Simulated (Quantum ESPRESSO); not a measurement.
# Projected density-of-states run, with input and output: NaCl (part 1 of 2)

The run: projected density-of-states run of NaCl (Fm-3m, 2 atoms in the cell). Method and program: Kohn-Sham DFT of a periodic cell, PBE with TS, PseudoDojo 0.5 SR PBE stringent, no spin polarisation (Quantum ESPRESSO 7.5).

The structure derives from a Materials Project entry.

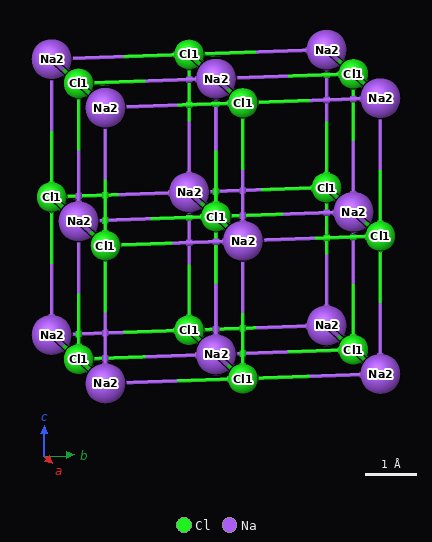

Figure 1. The structure (ball-and-stick view of the cell 4 times as large as that of the calculation, set on its symmetry axes, seen slightly off an axis; atoms are numbered from 1 in the order of the input). Near neighbours in the crystal (not all of them lie inside the picture): Cl has 6 Na at 2.79 Å; Na has 6 Cl at 2.79 Å.

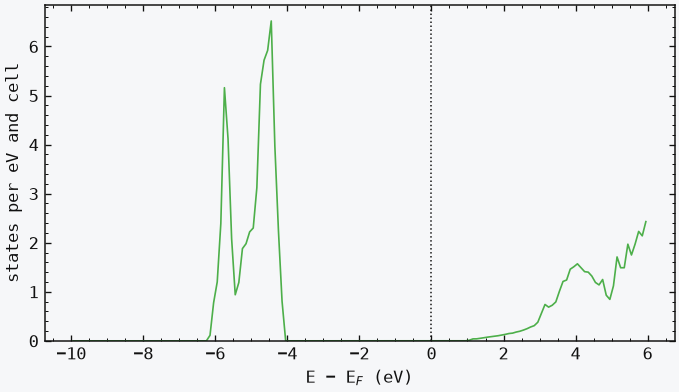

Figure 2. Density of states from the levels on the mesh of the run, whose fine structure reflects that mesh, with energies from the Fermi level of the run. At the top of the window the curve may fall because the computed bands end.

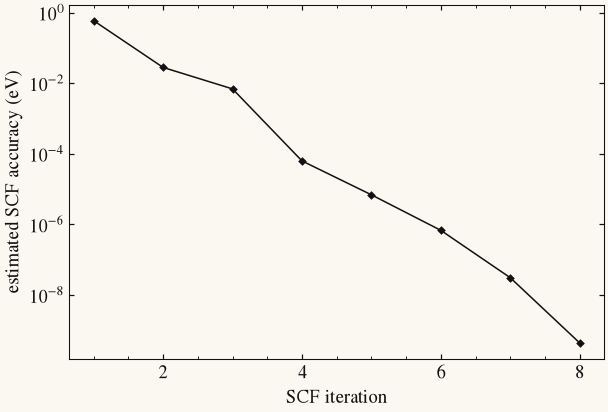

Figure 3. Convergence of the self-consistent field: estimated SCF accuracy against the iteration. The field takes 8 iterations in all.

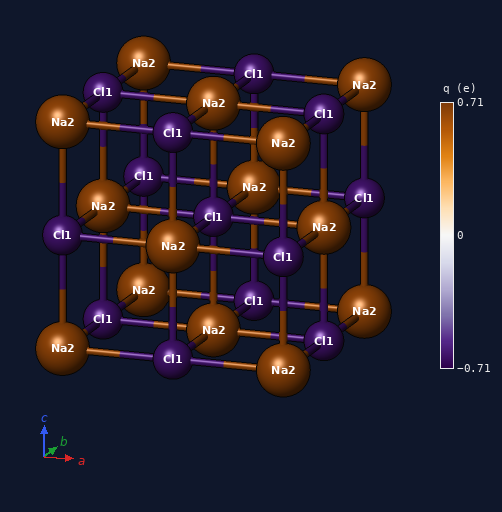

Figure 4. Löwdin charges, as the colour of each atom (ball-and-stick view of the cell 4 times as large as that of the calculation, set on its symmetry axes, seen slightly off an axis; atoms are numbered from 1 in the order of the input). By element: Cl −0.64 and Na +0.68 e.

The input that produced these results follows, with the program's output.

The input
```
&CONTROL
  calculation = 'scf'
  prefix = 'pwscf'
  outdir = './tmp'
  pseudo_dir = './pseudo'
  tprnfor = .true.
  tstress = .true.
  disk_io = 'low'
/
&SYSTEM
  ibrav = 0
  nat = 2
  ntyp = 2
  ecutwfc = 88
  nbnd = 14
  occupations = 'smearing'
  smearing = 'fd'
  degauss = 0.00183747
  vdw_corr = 'ts'
/
&ELECTRONS
  conv_thr = 4d-10
  electron_maxstep = 120
  mixing_beta = 0.5
/
ATOMIC_SPECIES
Cl    35.4500 Cl.upf
Na    22.9898 Na.upf
CELL_PARAMETERS bohr
   0.0000000000    5.2800142563    5.2800142563
   5.2800142563    0.0000000000    5.2800142563
   5.2800142563    5.2800142563    0.0000000000
ATOMIC_POSITIONS bohr
Cl     5.2800142563    5.2800142563    5.2800142563
Na     0.0000000000    0.0000000000    0.0000000000
K_POINTS automatic
8 8 8 0 0 0
```

File nscf.in
```
&CONTROL
  calculation = 'nscf'
  prefix = 'pwscf'
  outdir = './tmp'
  pseudo_dir = './pseudo'
  disk_io = 'low'
/
&SYSTEM
  ibrav = 0
  nat = 2
  ntyp = 2
  ecutwfc = 88
  nbnd = 14
  occupations = 'tetrahedra_opt'
  vdw_corr = 'ts'
/
&ELECTRONS
  conv_thr = 1d-08
  electron_maxstep = 120
  mixing_beta = 0.5
/
ATOMIC_SPECIES
Cl    35.4500 Cl.upf
Na    22.9898 Na.upf
CELL_PARAMETERS bohr
   0.0000000000    5.2800142563    5.2800142563
   5.2800142563    0.0000000000    5.2800142563
   5.2800142563    5.2800142563    0.0000000000
ATOMIC_POSITIONS bohr
Cl     5.2800142563    5.2800142563    5.2800142563
Na     0.0000000000    0.0000000000    0.0000000000
K_POINTS automatic
12 12 12 0 0 0
```

File projwfc.in
```
&PROJWFC
  prefix = 'pwscf'
  outdir = './tmp'
  filpdos = 'p'
  Emin = -10
  Emax = 15
  DeltaE = 0.05
/
```

Launched with:
```bash
OMP_NUM_THREADS=1 pw.x -in pw.in > pw.out
OMP_NUM_THREADS=1 pw.x -in nscf.in > nscf.out
OMP_NUM_THREADS=1 projwfc.x -in projwfc.in > projwfc.out
```

Log
```
This program is part of the open-source Quantum ESPRESSO suite
     for quantum simulation of materials; please cite
         "P. Giannozzi et al., J. Phys.:Condens. Matter 21 395502 (2009);
         "P. Giannozzi et al., J. Phys.:Condens. Matter 29 465901 (2017);
         "P. Giannozzi et al., J. Chem. Phys. 152 154105 (2020);
          URL
     in publications or presentations arising from this work. More details at

     Message from routine setup:
     using ibrav=0 with symmetry is DISCOURAGED, use correct ibrav instead

     G-vector sticks info
     --------------------
     sticks:   dense  smooth     PW     G-vecs:    dense   smooth      PW
     Sum        1357    1357    385                32743    32743    5065

     Using Slab Decomposition

     bravais-lattice index     =            0
     lattice parameter (alat)  =       7.4671  a.u.
     unit-cell volume          =     294.3983 (a.u.)^3
     number of atoms/cell      =            2
     number of atomic types    =            2
     number of electrons       =        16.00
     number of Kohn-Sham states=           14
     kinetic-energy cutoff     =      88.0000  Ry
     charge density cutoff     =     352.0000  Ry
     scf convergence threshold =      4.0E-10
     mixing beta               =       0.5000
     number of iterations used =            8  plain     mixing
     Exchange-correlation= PBE
                           (   1   4   3   4   0   0   0)

     celldm(1)=   7.467068  celldm(2)=   0.000000  celldm(3)=   0.000000
     celldm(4)=   0.000000  celldm(5)=   0.000000  celldm(6)=   0.000000

     crystal axes: (cart. coord. in units of alat)
               a(1) = (   0.000000   0.707107   0.707107 )
               a(2) = (   0.707107   0.000000   0.707107 )
               a(3) = (   0.707107   0.707107   0.000000 )

     reciprocal axes: (cart. coord. in units 2 pi/alat)
               b(1) = ( -0.707107  0.707107  0.707107 )
               b(2) = (  0.707107 -0.707107  0.707107 )
               b(3) = (  0.707107  0.707107 -0.707107 )

     PseudoPot. # 1 for Cl read from file:
     Cl.upf
     Pseudo is Norm-conserving + core correction, Zval =  7.0
     Generated using ONCVPSP code by D. R. Hamann
     Using radial grid of 1028 points,  6 beta functions with:
                l(1) =   0
                l(2) =   0
                l(3) =   1
                l(4) =   1
                l(5) =   2
                l(6) =   2

     PseudoPot. # 2 for Na read from file:
     Na.upf
     Pseudo is Norm-conserving, Zval =  9.0
     Generated using ONCVPSP code by D. R. Hamann
     Using radial grid of 1992 points,  4 beta functions with:
                l(1) =   0
                l(2) =   0
                l(3) =   1
                l(4) =   1

     atomic species   valence    mass     pseudopotential
     Cl                7.00    35.45000     Cl( 1.00)
     Na                9.00    22.98980     Na( 1.00)

     48 Sym. Ops., with inversion, found

   Cartesian axes

     site n.     atom                  positions (alat units)
         1        Cl     tau(   1) = (   0.7071068   0.7071068   0.7071068  )
         2        Na     tau(   2) = (   0.0000000   0.0000000   0.0000000  )

     number of k points=    29  Fermi-Dirac smearing, width (Ry)=  0.0018
                       cart. coord. in units 2pi/alat
        k(    1) = (   0.0000000   0.0000000   0.0000000), wk =   0.0039062
        k(    2) = (   0.0883883   0.0883883  -0.0883883), wk =   0.0312500
        k(    3) = (   0.1767767   0.1767767  -0.1767767), wk =   0.0312500
        k(    4) = (   0.2651650   0.2651650  -0.2651650), wk =   0.0312500
        k(    5) = (  -0.3535534  -0.3535534   0.3535534), wk =   0.0156250
        k(    6) = (   0.1767767   0.0000000   0.0000000), wk =   0.0234375
        k(    7) = (   0.2651650   0.0883883  -0.0883883), wk =   0.0937500
        k(    8) = (   0.3535534   0.1767767  -0.1767767), wk =   0.0937500
        k(    9) = (  -0.2651650  -0.4419417   0.4419417), wk =   0.0937500
        k(   10) = (  -0.1767767  -0.3535534   0.3535534), wk =   0.0937500
        k(   11) = (  -0.0883883  -0.2651650   0.2651650), wk =   0.0937500
        k(   12) = (   0.0000000  -0.1767767   0.1767767), wk =   0.0468750
        k(   13) = (   0.3535534   0.0000000   0.0000000), wk =   0.0234375
        k(   14) = (   0.4419417   0.0883883  -0.0883883), wk =   0.0937500
        k(   15) = (  -0.1767767  -0.5303301   0.5303301), wk =   0.0937500
        k(   16) = (  -0.0883883  -0.4419417   0.4419417), wk =   0.0937500
        k(   17) = (   0.0000000  -0.3535534   0.3535534), wk =   0.0468750
        k(   18) = (   0.5303301  -0.0000000   0.0000000), wk =   0.0234375
        k(   19) = (  -0.0883883  -0.6187184   0.6187184), wk =   0.0937500
        k(   20) = (   0.0000000  -0.5303301   0.5303301), wk =   0.0468750
        k(   21) = (  -0.7071068   0.0000000   0.0000000), wk =   0.0117188
        k(   22) = (   0.3535534   0.1767767   0.0000000), wk =   0.0937500
        k(   23) = (  -0.2651650  -0.4419417   0.6187184), wk =   0.1875000
        k(   24) = (  -0.1767767  -0.3535534   0.5303301), wk =   0.0937500
        k(   25) = (  -0.1767767  -0.5303301   0.7071068), wk =   0.0937500
        k(   26) = (  -0.0883883  -0.4419417   0.6187184), wk =   0.1875000
        k(   27) = (   0.0000000  -0.3535534   0.5303301), wk =   0.0937500
        k(   28) = (  -0.7071068   0.1767767  -0.0000000), wk =   0.0468750
        k(   29) = (  -0.7071068   0.3535534   0.0000000), wk =   0.0234375

     Dense  grid:    32743 G-vectors     FFT dimensions: (  45,  45,  45)

   TS-vdW initialization
   ---------------------

   Determining TS-vdW damping function parameters...
     ddamp = 20.000000
     sR =  0.940000
   Initializing species #   1 with atomic symbol Cl
     Equispaced/Uniform radial atomic grid detected...
     Radial grid parameter: NrgpA is  1028.
     Radial grid parameter: gfctrA is  1.000000.
     Radial grid parameter: dxA is  0.010000.
     The number of valence electrons, eref, is         6.999994911661783.
     The reference free atom volume, vref, is        65.220732578130949 bohr^3.
     Determining intial radial grid cutoff...
     An acceptable radial grid cutoff was determined by retaining  667 of 1028 radial grid points.
     The magnitude of the atomic pseudo-density at the radial grid cutoff is  4.688358E-06.
     Using this radial grid cutoff value of         6.660000000000000 au:
     The free atom volume computed with this cutoff is        64.580098131484732 bohr^3 with an error of  0.982%.
     Linear grid spacing was computed as:         0.007660000000000 bohr.
     The free atom static dipole polarizability is     15.000000 bohr^3.
     The free atom homonuclear C6 coefficient is     94.600000 Hartree bohr^6.
     The free atom vdW radius is      3.710000 bohr.
   Initializing species #   2 with atomic symbol Na
     Equispaced/Uniform radial atomic grid detected...
     Radial grid parameter: NrgpA is  1992.
     Radial grid parameter: gfctrA is  1.000000.
     Radial grid parameter: dxA is  0.010000.
     The number of valence electrons, eref, is         8.999998957449518.
     The reference free atom volume, vref, is       122.427475361759036 bohr^3.
     Determining intial radial grid cutoff...
     An acceptable radial grid cutoff was determined by retaining 1319 of 1992 radial grid points.
     The magnitude of the atomic pseudo-density at the radial grid cutoff is  1.644331E-07.
     Using this radial grid cutoff value of        13.180000000000000 au:
     The free atom volume computed with this cutoff is       121.210904018517894 bohr^3 with an error of  0.994%.
     Linear grid spacing was computed as:         0.014180000000000 bohr.
     The free atom static dipole polarizability is    162.700000 bohr^3.
     The free atom homonuclear C6 coefficient is   1556.000000 Hartree bohr^6.
     The free atom vdW radius is      3.730000 bohr.

     Initial potential from superposition of free atoms

     starting charge      15.9937, renormalised to      16.0000
     Starting wfcs are    9 randomized atomic wfcs +    5 random wfcs

     Self-consistent Calculation

     iteration #  1     ecut=    88.00 Ry     beta= 0.50
     Davidson diagonalization with overlap
     ethr =  1.00E-02,  avg # of iterations =  7.2

     Threshold (ethr) on eigenvalues was too large:
     Diagonalizing with lowered threshold

     Davidson diagonalization with overlap
     ethr =  2.78E-04,  avg # of iterations =  3.3

     total energy              =    -124.51170860 Ry
     estimated scf accuracy    <       0.04346349 Ry

     iteration #  2     ecut=    88.00 Ry     beta= 0.50
     Davidson diagonalization with overlap
     ethr =  2.72E-04,  avg # of iterations =  2.1

     total energy              =    -124.51972084 Ry
     estimated scf accuracy    <       0.00209348 Ry

     iteration #  3     ecut=    88.00 Ry     beta= 0.50
     Davidson diagonalization with overlap
     ethr =  1.31E-05,  avg # of iterations =  4.0

     total energy              =    -124.52001707 Ry
     estimated scf accuracy    <       0.00051081 Ry

     iteration #  4     ecut=    88.00 Ry     beta= 0.50
     Davidson diagonalization with overlap
     ethr =  3.19E-06,  avg # of iterations =  2.9

     total energy              =    -124.52006604 Ry
     estimated scf accuracy    <       0.00000465 Ry

     iteration #  5     ecut=    88.00 Ry     beta= 0.50
     Davidson diagonalization with overlap
     ethr =  2.91E-08,  avg # of iterations =  2.1

     total energy              =    -124.52006920 Ry
     estimated scf accuracy    <       0.00000051 Ry

     iteration #  6     ecut=    88.00 Ry     beta= 0.50
     Davidson diagonalization with overlap
     ethr =  3.20E-09,  avg # of iterations =  2.0

     total energy              =    -124.52006939 Ry
     estimated scf accuracy    <       0.00000005 Ry

     iteration #  7     ecut=    88.00 Ry     beta= 0.50
     Davidson diagonalization with overlap
     ethr =  2.93E-10,  avg # of iterations =  2.0

     total energy              =    -124.52006945 Ry
     estimated scf accuracy    <          2.3E-09 Ry

     iteration #  8     ecut=    88.00 Ry     beta= 0.50
     Davidson diagonalization with overlap
     ethr =  1.47E-11,  avg # of iterations =  2.2
```

Timing: the Quantum ESPRESSO run behind this (2 atoms in its input) needed 48 s on one thread of AMD EPYC 7B13 (Zen 3). The host was shared, so the time is rough.
